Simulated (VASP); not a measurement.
**A series of single points on SrMoO₃**

System: SrMoO₃ (Pm-3m, 5 atoms in the cell).
Method: Kohn-Sham DFT of a periodic cell, PBE, VASP PAW PBE potentials, recommended, no spin polarisation (VASP 6.6.1).

The 7 runs differ only in the geometry, by an even scaling of the cell at fixed fractional positions. The structure derives from a Materials Project entry.

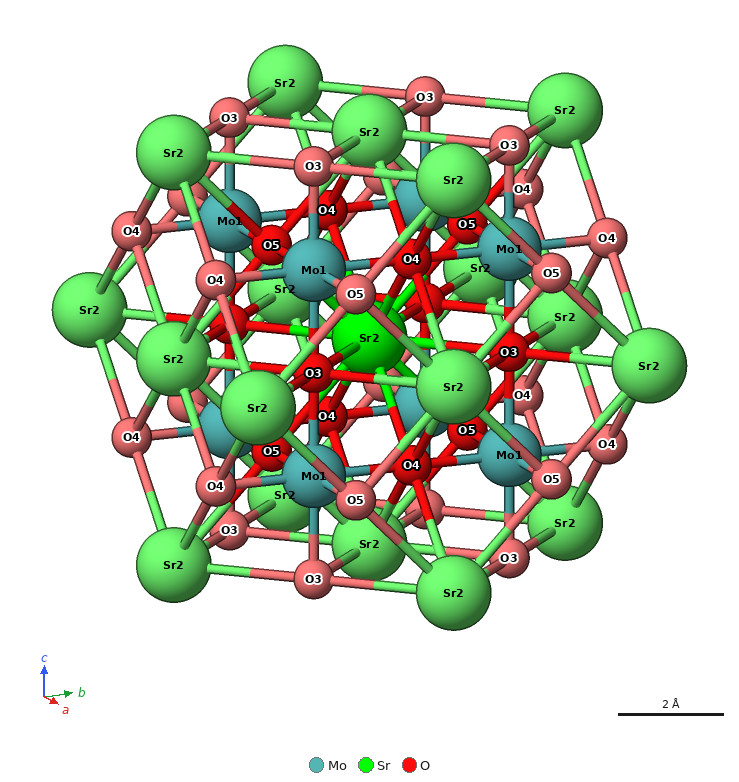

Figure 1. The structure of run 4 (ball-and-stick view of the cell of the calculation, seen slightly off an axis; neighbours outside the cell are drawn fainter; atoms are numbered from 1 in the order of the input).

**INCAR of run 4**
```
PREC     = Accurate       # precision mode
ENCUT    = 520            # plane-wave cutoff, eV
EDIFF    = 1E-7           # SCF threshold, eV
ISMEAR   = -1             # smearing method
SIGMA    = 0.05           # smearing width, eV
LREAL    = False          # projectors in reciprocal space
LASPH    = True           # aspherical terms in the spheres
NELM     = 60             # most SCF steps
ALGO     = Normal         # electronic algorithm
ISIF     = 2              # what is computed and relaxed
LWAVE    = False          # write WAVECAR
LCHARG   = False          # write CHGCAR
GGA      = PE             # functional
NBANDS   = 29             # bands
```

**KPOINTS of run 4**
```
Automatic mesh
0
Gamma
  7 7 7
```

**POSCAR of run 4**
```
SrMoO3
1.0
    4.0805790000      0.0000000000      0.0000000000
    0.0000000000      4.0805790000      0.0000000000
    0.0000000000      0.0000000000      4.0805790000
Mo Sr O
1 1 3
Direct
    0.0000000000      0.0000000000      0.0000000000
    0.5000000000      0.5000000000      0.5000000000
    0.0000000000      0.0000000000      0.5000000000
    0.0000000000      0.5000000000      0.0000000000
    0.5000000000      0.0000000000      0.0000000000
```

Command:
```bash
cat potpaw_PBE.64/Mo_sv/POTCAR potpaw_PBE.64/Sr_sv/POTCAR potpaw_PBE.64/O/POTCAR > POTCAR
mpirun -np 1 vasp_std > vasp.out
```

Lattice vectors (Å) and fractional positions of run 4:
```
   4.080579    0.000000    0.000000
   0.000000    4.080579    0.000000
   0.000000    0.000000    4.080579
Mo  0.000000  0.000000  0.000000
Sr  0.500000  0.500000  0.500000
O   0.000000  0.000000  0.500000
O   0.000000  0.500000  0.000000
O   0.500000  0.000000  0.000000
```

Run 3 has the same physical settings and fractional positions; its lattice vectors (Å) are:
```
   4.053192    0.000000    0.000000
   0.000000    4.053192    0.000000
   0.000000    0.000000    4.053192
```

**Results, with one run withheld**

| run | volume per atom (Å³) | free energy per atom, from the lowest run given (meV) | pressure (GPa) |
| --- | --- | --- | --- |
| 1 | 12.774 | 0.00 | 0.61 |
| 2 | 13.046 | 1.88 | −3.11 |
| 3 | 13.317 | ? | ? |
| 4 | 13.589 | 22.81 | −9.35 |
| 5 | 13.861 | 40.62 | −11.97 |
| 6 | 14.133 | 62.64 | −14.29 |
| 7 | 14.405 | 88.39 | −16.36 |

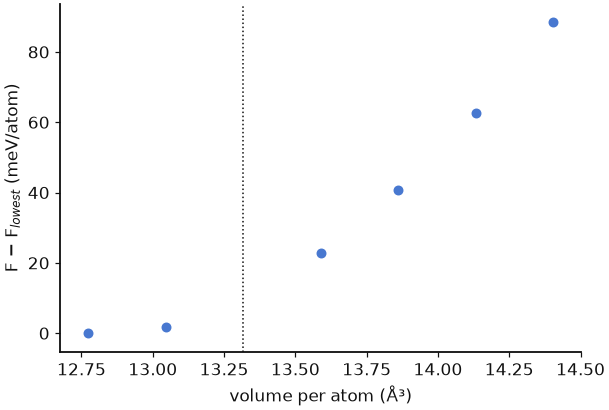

Figure 2. Free energy per atom of the runs given; the dotted line marks run 3.

What should run 3 give?

A cubic polynomial in V^(−2/3) (the Birch–Murnaghan form), fitted to the 6 runs given, misses them by at most 0.01 meV per atom. With x = V^(−2/3) − 0.17539 Å⁻², it reads F = 24.263 − 6847.1 x + 4.7536e+05 x² + 7.0904e+05 x³ (meV per atom). At run 3 it gives 9.69 meV per atom, and the run itself gives 9.68. The slope of the fit gives a pressure −dF/dV of −6.23 GPa there, and the run prints −6.41 GPa. The two needn't agree exactly: the fit is approximate, and the printed stress carries an error of its own. The fit has its minimum at 12.829 Å³ per atom, where V d²F/dV² gives 181 GPa: the bulk modulus at this level, since symmetry fixes the shape and the positions.

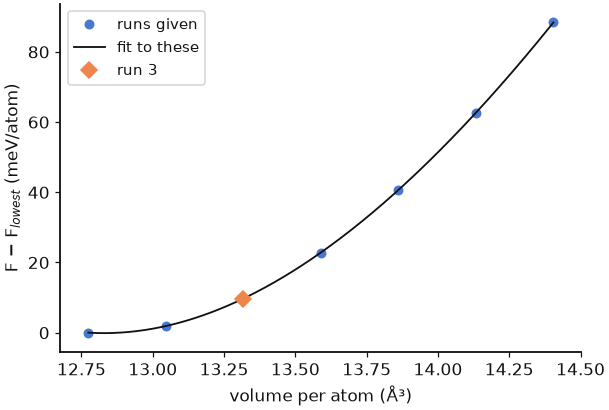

Figure 3. The fit and the withheld run.

**OSZICAR and lines of OUTCAR (run 3)**
```
N       E                     dE             d eps       ncg     rms          rms(c)
DAV:   1     0.312538376132E+03    0.31254E+03   -0.23196E+04  1160   0.143E+03
DAV:   2    -0.299489272708E+02   -0.34249E+03   -0.33550E+03  1423   0.376E+02
DAV:   3    -0.460279242370E+02   -0.16079E+02   -0.15952E+02  1657   0.778E+01
DAV:   4    -0.462765821381E+02   -0.24866E+00   -0.24710E+00  1671   0.735E+00
DAV:   5    -0.462784927514E+02   -0.19106E-02   -0.19094E-02  1469   0.607E-01    0.375E+01
DAV:   6    -0.398123812787E+02    0.64661E+01   -0.40592E+01  1264   0.363E+01    0.132E+01
DAV:   7    -0.394496355031E+02    0.36275E+00   -0.40390E+00  1295   0.124E+01    0.115E+01
DAV:   8    -0.394151563665E+02    0.34479E-01   -0.61013E-01  1340   0.555E+00    0.267E+00
DAV:   9    -0.393931410665E+02    0.22015E-01   -0.70243E-02  1438   0.178E+00    0.537E-01
DAV:  10    -0.393921922417E+02    0.94882E-03   -0.11884E-02  1394   0.695E-01    0.217E-01
DAV:  11    -0.393923700702E+02   -0.17783E-03   -0.70329E-04  1483   0.177E-01    0.465E-02
DAV:  12    -0.393923932885E+02   -0.23218E-04   -0.55449E-05  1614   0.514E-02    0.184E-02
DAV:  13    -0.393923922627E+02    0.10258E-05   -0.15681E-05  1397   0.263E-02    0.980E-03
DAV:  14    -0.393923937312E+02   -0.14686E-05   -0.40957E-06  1530   0.118E-02    0.361E-03
DAV:  15    -0.393923936082E+02    0.12305E-06   -0.26725E-07  1297   0.342E-03    0.156E-03
DAV:  16    -0.393923933773E+02    0.23090E-06   -0.64220E-08   845   0.171E-03    0.895E-04
DAV:  17    -0.393923933773E+02   -0.95497E-11   -0.16325E-08   825   0.807E-04
   1 F= -.39392393E+02 E0= -.39375943E+02  d E =-.329010E-01
[... from OUTCAR:]
  free energy    TOTEN  =       -39.39239338 eV
  energy without entropy =      -39.35949236  energy(sigma->0) =      -39.37594287
 E-fermi :   6.8491     XC(G=0): -11.0254     alpha+bet :-13.1333
  free  energy   TOTEN  =       -39.3923933773 eV
  energy  without entropy=      -39.3594923612  energy(sigma->0) =      -39.37594287
```

Wall-clock times with 5 atoms in the input: PBE equation of state (6 runs), 21 to 25 s each; PBE single point, 25 s. They ran on one MPI rank of Intel Xeon Platinum 8488C (Sapphire Rapids). This isn't a like-for-like benchmark. The hosts were shared, so the times are rough.
